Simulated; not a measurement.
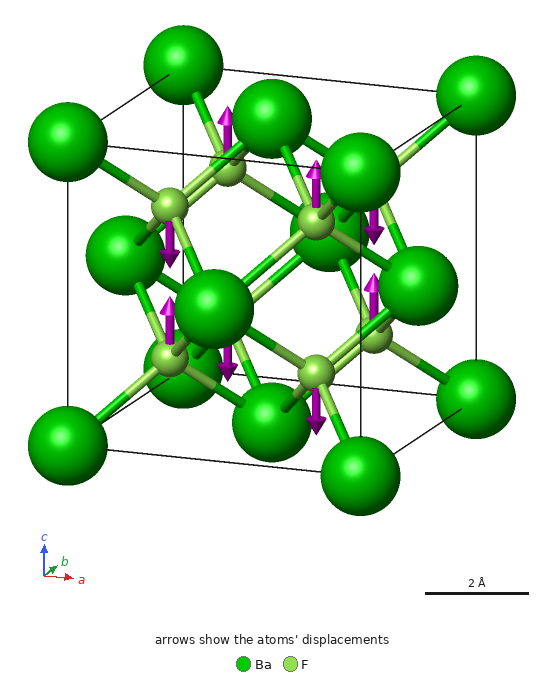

One vibrational mode of solid BaF2 at the zone centre. The purple arrows give the relative displacements of the atoms. The picture is a ball-and-stick view of the conventional cell (4 times the calculation's cell), seen slightly off an axis. Lengths and directions refer to the drawn axes.

Level of theory: DFT PBEsol, scalar-relativistic, plane waves, PAW. (plane-wave cutoff 420 eV; k-point mesh 6 × 6 × 6; occupations gaussian; smearing width 0.05 eV; no spin polarisation)

Frequencies are those without the non-analytic (LO–TO) term.

Give the symmetry, activity and frequency of this mode.

This is the T₂g mode (triply degenerate; one member of the set is drawn) at 241 cm⁻¹, the highest optical level, Raman-active by symmetry. The Ba atoms stay at rest; atoms of one kind move against one another, with no net shift of their sublattice.

The PBEsol phonon run behind this took 4 s of wall time on 2 threads of Arm Neoverse V2, with a peak memory of 0.37 GiB. The host was shared, so the time is rough. The program was a development build.
